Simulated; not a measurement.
# Band-structure calculation, with input and output: Zn2SeS (part 2 of 2)

Zn2SeS (4 atoms in the cell); DFT, PBE0, plane waves, PAW, no spin polarisation; cutoff 420 eV, 4×4×4 k-mesh, fixed occupations. The structure derives from a Materials Project entry. The geometry comes from this level: r2SCAN.

Geometry of the input (Å; fractional positions):
```
3.9091  0.0000  0.0000
0.0000  3.9091  0.0000
0.0000  0.0000  5.5226
Zn 0.5000  0.0000  0.7629
Zn 0.0000  0.5000  0.2371
Se 0.0000  0.0000  0.5000
S  0.5000  0.5000  0.0000
```

**Output, continued**
```
  k-point 1: bands = ["-44.8020", "-44.8020", "-44.8009", "-44.7883", "-44.7829", "-8.9387", "-8.0383", "-2.8074", "-2.7851", "-2.7851", "-2.6975", "-2.5932", "-2.5932", "-2.4447", "-2.4218", "-2.3798", "-2.3345", "0.8888", "3.1569", "3.1569", "4.1570", "4.9897", "4.9897", "10.0670", "10.5908", "11.1997", "12.6466", "14.0833"]
  k-point 2: bands = ["-44.8020", "-44.8020", "-44.8009", "-44.7883", "-44.7829", "-8.6092", "-8.4175", "-2.7832", "-2.7357", "-2.7263", "-2.7263", "-2.6653", "-2.6653", "-2.4730", "-2.4290", "-2.4110", "-2.3908", "2.3765", "2.3943", "3.5954", "3.5954", "4.4011", "4.4011", "11.1787", "11.2865", "11.5634", "11.8141", "15.6826"]
  k-point 17: bands = ["-44.8020", "-44.8020", "-44.8008", "-44.7879", "-44.7829", "-7.9639", "-7.6999", "-2.6655", "-2.6655", "-2.6348", "-2.5802", "-2.4677", "-2.4677", "-2.4399", "-2.4399", "-2.0390", "-2.0323", "0.3684", "0.3684", "2.3098", "2.3098", "2.3137", "2.5991", "12.6057", "12.7350", "13.2882", "13.2882", "14.8052"]
```

**File bands.tsv**
```
# k_distance	band_0	band_1	band_2	band_3	band_4	band_5	band_6	band_7	band_8	band_9	band_10	band_11	band_12	band_13	band_14	band_15	band_16	band_17	band_18	band_19	band_20	band_21	band_22	band_23	band_24	band_25	band_26	band_27
# fermi_ev = 5.411536
# lock_threshold_ev = 1e-6
# [0, 0, 0] at k_distance = 0.000000
# [0, 0.5, 0] at k_distance = 0.803666
# [0.5, 0.5, 0] at k_distance = 1.607331
# [0, 0, 0.5] at k_distance = 2.878297
# [0, 0.5, 0.5] at k_distance = 3.681963
# [0.5, 0.5, 0.5] at k_distance = 4.485628
# levels_relative_to = fermi_ev
# free_energy_ev = -13014.780636
# largest_residual_norms_ev = 2.185e-4 2.038e-4 1.592e-4 2.131e-4 1.688e-4 3.357e-4 3.427e-4 2.161e-3 2.875e-3 1.478e-3 1.779e-3 2.162e-3 2.219e-3 2.878e-3 2.811e-3 2.638e-3 2.679e-3 5.613e-4 1.056e-3 1.562e-3 1.561e-3 1.129e-3 1.330e-3 9.418e-4 7.211e-4 1.070e-3 1.061e-3 1.388e-3
0.000000	-50.213511	-50.213511	-50.212487	-50.199846	-50.194439	-14.507061	-13.242839	-8.227089	-8.227089	-8.225630	-8.101951	-7.961024	-7.961024	-7.841866	-7.840196	-7.784310	-7.575401	-5.215208	-2.510935	-2.510935	-0.060058	0.000000	0.000000	3.429332	4.776984	5.499655	7.977916	7.977916
0.803666	-50.213528	-50.213520	-50.212413	-50.199617	-50.194418	-13.697124	-13.475768	-8.133266	-8.112401	-8.107152	-8.070366	-7.919489	-7.891023	-7.857926	-7.843452	-7.770688	-7.717710	-4.644809	-4.390897	-2.868953	-2.728612	-1.466379	-0.621142	6.176581	6.648282	7.954073	8.473295	8.972951
1.607331	-50.213530	-50.213530	-50.212350	-50.199418	-50.194395	-13.380056	-13.116817	-8.109524	-8.109524	-7.978201	-7.960800	-7.960800	-7.942544	-7.788092	-7.788092	-7.614246	-7.559181	-5.240216	-5.240216	-2.688576	-2.414157	-2.414157	-2.172366	4.483262	4.942631	5.517517	5.517517	12.685149
2.878297	-50.213514	-50.213514	-50.212480	-50.199850	-50.194441	-14.020692	-13.828988	-8.194760	-8.147252	-8.137788	-8.137788	-8.076811	-8.076811	-7.884534	-7.840580	-7.822514	-7.802288	-3.035035	-3.017198	-1.816146	-1.816146	-1.010451	-1.010451	5.767175	5.874919	6.151882	6.402576	10.271060
3.681963	-50.213528	-50.213512	-50.212424	-50.199632	-50.194417	-13.675608	-13.447609	-8.158017	-8.133004	-8.123776	-8.107295	-7.826033	-7.821606	-7.820399	-7.817999	-7.653064	-7.604239	-5.869327	-5.605096	-1.432448	-1.059296	-0.920812	-0.562279	4.586027	4.872878	8.354283	8.356110	8.613194
4.485628	-50.213536	-50.213536	-50.212345	-50.199418	-50.194403	-13.375482	-13.111393	-8.076989	-8.076989	-8.046341	-7.991763	-7.879207	-7.879207	-7.851397	-7.851397	-7.450519	-7.443873	-5.043148	-5.043148	-3.101703	-3.101703	-3.097868	-2.812461	7.194181	7.323436	7.876679	7.876679	9.393672
```

**File rho_z.tsv**
```
# z_ang	rho[e/angstrom^3]
# format = dft-planar-average/11
# lattice	3.909079212	0.000000000	0.000000000
# lattice	0.000000000	3.909079212	0.000000000
# lattice	0.000000000	0.000000000	5.522647906
# sites	4
# site	30	1.954539606	0.000000000	4.213290155
# site	30	0.000000000	1.954539606	1.309357750
# site	34	0.000000000	0.000000000	2.761323953
# site	16	1.954539606	1.954539606	0.000000000
0.000000	2.805037e-1
0.138066	2.829692e-1
0.276132	2.872528e-1
0.414199	2.876329e-1
0.552265	2.852654e-1
0.690331	2.923910e-1
0.828397	3.441930e-1
0.966463	5.032103e-1
1.104530	7.932107e-1
1.242596	1.059360e0
1.380662	1.051026e0
1.518728	7.738951e-1
1.656794	4.803297e-1
1.794861	3.191150e-1
1.932927	2.657493e-1
2.070993	2.735042e-1
2.209059	3.424788e-1
2.347125	5.100316e-1
2.485192	8.061682e-1
2.623258	1.148707e0
2.761324	1.309780e0
2.899390	1.148707e0
3.037456	8.061682e-1
3.175523	5.100316e-1
3.313589	3.424788e-1
3.451655	2.735042e-1
3.589721	2.657493e-1
3.727787	3.191150e-1
3.865854	4.803297e-1
4.003920	7.738951e-1
4.141986	1.051026e0
4.280052	1.059360e0
4.418118	7.932107e-1
4.556185	5.032103e-1
4.694251	3.441930e-1
4.832317	2.923910e-1
4.970383	2.852654e-1
5.108449	2.876329e-1
5.246516	2.872528e-1
5.384582	2.829692e-1
```

**File v_z.tsv**
```
# z_ang	v_es[eV]	v_tot[eV]
# format = dft-planar-average/11
# xc	pbe0
# density_cutoff_ev	1680
# datasets	Zn=:simpson_from_first_knot:soft:fock:shift=0	Se=:simpson_from_first_knot:soft:fock:shift=0	S=:simpson_from_first_knot:soft:fock:shift=0
# lattice	3.909079212	0.000000000	0.000000000
# lattice	0.000000000	3.909079212	0.000000000
# lattice	0.000000000	0.000000000	5.522647906
# sites	4
# site	30	1.954539606	0.000000000	4.213290155
# site	30	0.000000000	1.954539606	1.309357750
# site	34	0.000000000	0.000000000	2.761323953
# site	16	1.954539606	1.954539606	0.000000000
0.000000	3.475048e0	-4.226019e0
0.138066	3.508241e0	-4.133767e0
0.276132	3.667392e0	-3.834026e0
0.414199	3.892273e0	-3.457659e0
0.552265	4.118293e0	-3.155418e0
0.690331	4.317273e0	-3.001556e0
0.828397	4.305469e0	-3.133663e0
0.966463	4.009605e0	-3.554487e0
1.104530	3.650922e0	-4.003068e0
1.242596	3.446928e0	-4.244329e0
1.380662	3.481199e0	-4.183468e0
1.518728	3.761672e0	-3.815337e0
1.656794	4.222580e0	-3.219117e0
1.794861	4.644646e0	-2.638808e0
1.932927	4.832740e0	-2.321149e0
2.070993	4.977371e0	-2.153182e0
2.209059	5.214868e0	-2.017252e0
2.347125	5.372098e0	-2.028524e0
2.485192	5.442079e0	-2.139954e0
2.623258	5.511921e0	-2.207959e0
2.761324	5.535646e0	-2.233241e0
2.899390	5.511921e0	-2.207959e0
3.037456	5.442079e0	-2.139954e0
3.175523	5.372098e0	-2.028524e0
3.313589	5.214868e0	-2.017252e0
3.451655	4.977371e0	-2.153182e0
3.589721	4.832740e0	-2.321149e0
3.727787	4.644646e0	-2.638808e0
3.865854	4.222580e0	-3.219117e0
4.003920	3.761672e0	-3.815337e0
4.141986	3.481199e0	-4.183468e0
4.280052	3.446928e0	-4.244329e0
4.418118	3.650922e0	-4.003068e0
4.556185	4.009605e0	-3.554487e0
4.694251	4.305469e0	-3.133663e0
4.832317	4.317273e0	-3.001556e0
4.970383	4.118293e0	-3.155418e0
5.108449	3.892273e0	-3.457659e0
5.246516	3.667392e0	-3.834026e0
5.384582	3.508241e0	-4.133767e0
```

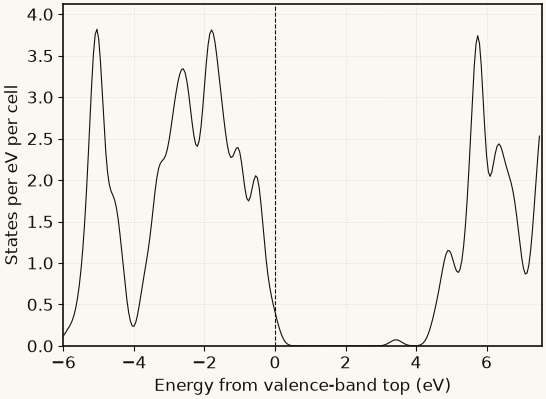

*Density of states (the curve is built from the levels of the k mesh with Gaussians 0.4 eV wide, which also blur the band edges), with energies from the valence-band top.*

There is a gap of 3.43 eV on the k-point mesh. Small ripples come from the finite k-point mesh.

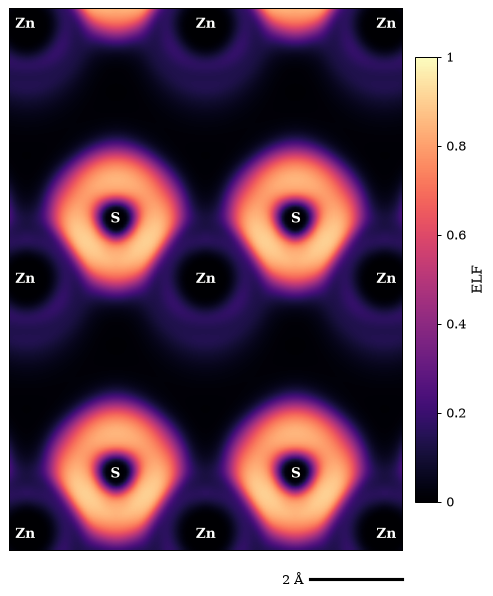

*Electron localisation function on the (100) plane of the conventional cell.*

Zn–S (2.35 Å): the ELF is about 0.55 at the midpoint. In a PAW calculation such maps are meaningful between the atoms, not at the nuclei.

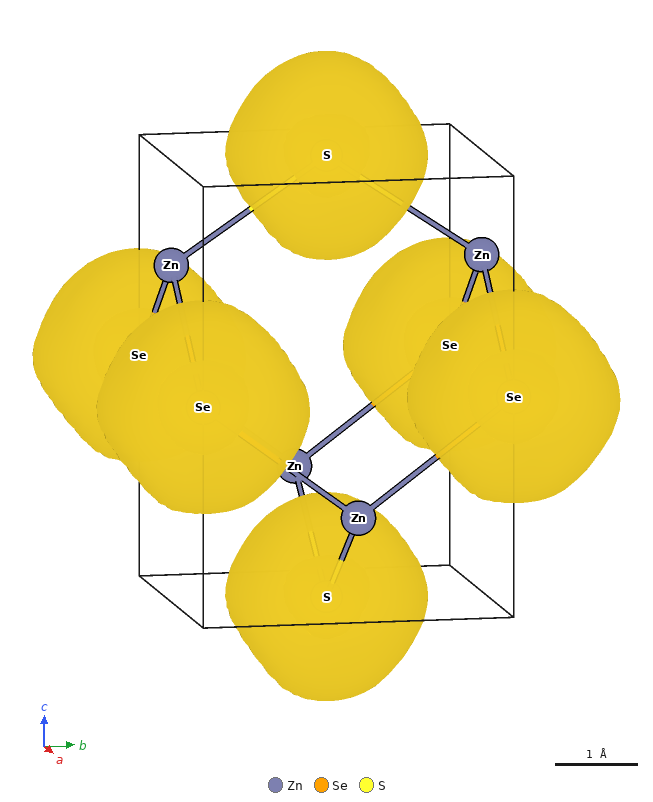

*Isosurface of the electron localisation function at 0.65 (yellow), seen slightly off an axis. Only the valence region is drawn (cores and ρ < 0.01 e/Å³ removed). Sticks mark near contacts. The outline is the cell set on symmetry axes.*

Values along some short contacts: Zn–S (2.35 Å): the ELF is about 0.55 at the midpoint. Zn–Se (2.43 Å): the ELF is about 0.60 at the midpoint.

The PBE0 single point behind this (4 atoms in its input) needed 2.6 min of wall time on 2 threads of Arm Neoverse N1, with a peak memory of 1.6 GiB. The command was `dft run input.yaml --threads 2 --pin off --max-ram 2211MiB --backend cpu --events-out ev --progress --plain --runs-dir out`. The host was shared, and the program was a development build.
